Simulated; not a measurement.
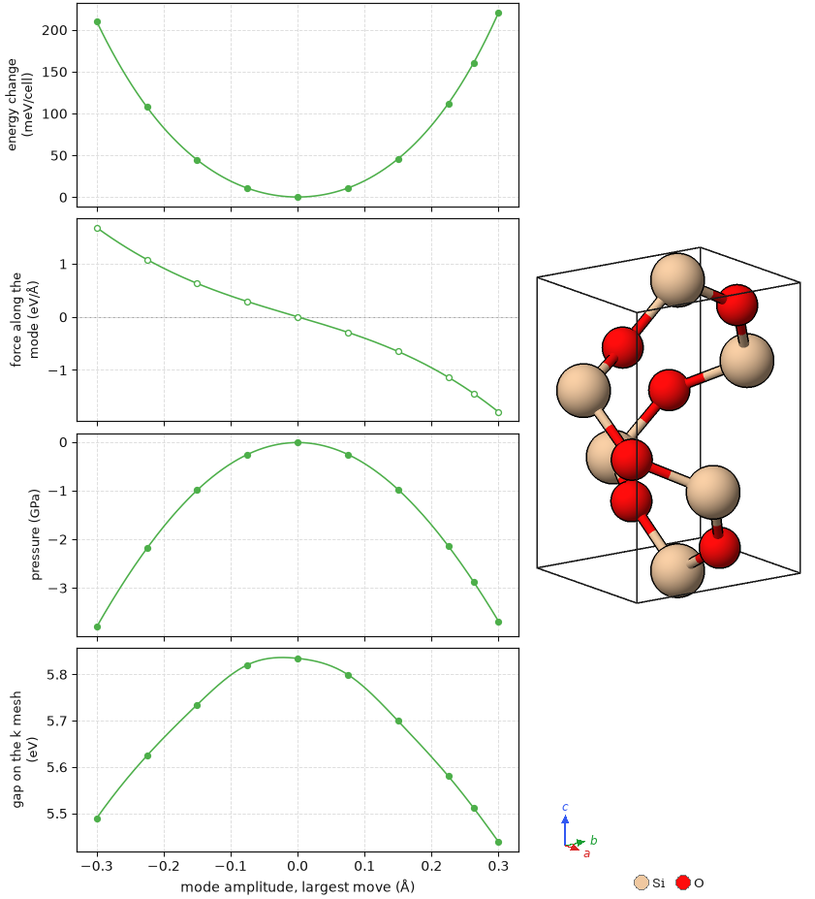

Plotted: energy change, force along the mode, pressure and gap on the k mesh against mode amplitude for SiO₂, space group P3_221 (No. 154). The cell is drawn beside the plot.

Starting cell:
```
CELL_PARAMETERS angstrom
4.91528 0.00000 0.00000
-2.45764 4.25676 0.00000
0.00000 0.00000 5.42209
ATOMIC_POSITIONS crystal
Si 0.46612 0.00000 0.66667
Si 0.00000 0.46612 0.33333
Si 0.53388 0.53388 0.00000
O 0.27398 0.41015 0.22023
O 0.58985 0.86384 0.88690
O 0.13616 0.72602 0.55356
O 0.41015 0.27398 0.77977
O 0.86384 0.58985 0.11310
O 0.72602 0.13616 0.44644
```

Displacement pattern for amplitude 1 (x, y, z for each atom, in the order of the cell):
```json
{"atom": "Si1", "x": "-0.11", "y": "0.15", "z": "0.06"}
{"atom": "Si2", "x": "0.19", "y": "0.05", "z": "-0.08"}
{"atom": "Si3", "x": "-0.05", "y": "-0.16", "z": "0.02"}
{"atom": "O4", "x": "0.37", "y": "-0.12", "z": "0.37"}
{"atom": "O5", "x": "-0.61", "y": "-0.22", "z": "0.33"}
{"atom": "O6", "x": "-0.21", "y": "0.68", "z": "-0.70"}
{"atom": "O7", "x": "-0.42", "y": "0.00", "z": "-0.11"}
{"atom": "O8", "x": "0.30", "y": "-0.68", "z": "-0.55"}
{"atom": "O9", "x": "0.52", "y": "0.28", "z": "0.66"}
```

How it was computed, with an electronic-structure code: a normal mode of the cell frozen into a crystal at growing amplitude, by plane-wave density functional theory with PAW datasets, free energies less that of the undisturbed cell, pressure positive in compression; scalar-relativistic. Level: PBE with D3(BJ), no spin polarisation.

| setting | value |
| --- | --- |
| wave cutoff | 420 eV |
| k mesh | 6×6×4 |
| occupations | Gaussian |
| smearing width | 0.05 eV |
| k shift | (0, 0, 0) (mesh steps) |
| start | relaxed |

Does the undistorted structure sit at the bottom of the curve?

Yes: the energy rises on both sides of the starting structure, which is therefore a minimum along this path.

Read off the course of the force along the mode.

It falls from 1.68 eV/Å at mode amplitude −0.3000 Å to −1.79 eV/Å at 0.3000 Å, and changes sign near 0.000 Å.

What does the pressure do across the range?

It goes from −3.806 GPa at mode amplitude −0.3000 Å to −3.690 GPa at 0.3000 Å, not monotonically, with a high of −0.016 GPa at 0.0000 Å.

What happens to the gap?

It stays open and runs from 5.489 eV at mode amplitude −0.3000 Å to 5.438 eV at 0.3000 Å, with its largest value, 5.834 eV, at 0.0000 Å.

What does the calculation give for the harmonic force constant k (E = k x²/2 near the start)?

3.73 eV/Å².

Timing: 10 of the runs behind this (PBE+D3(BJ) single point; inputs of 9 atoms) took 2.5 to 5.5 s of wall time each (median 5.3 s), on 2 threads of Intel Xeon 6975P-C (Granite Rapids). Launch command: `dft run input.yaml --threads 2 --pin off --max-ram 5120MiB --backend cpu --events-out ev --progress --plain --runs-dir out`. The hosts were shared, so the times are rough. The program was a development build.
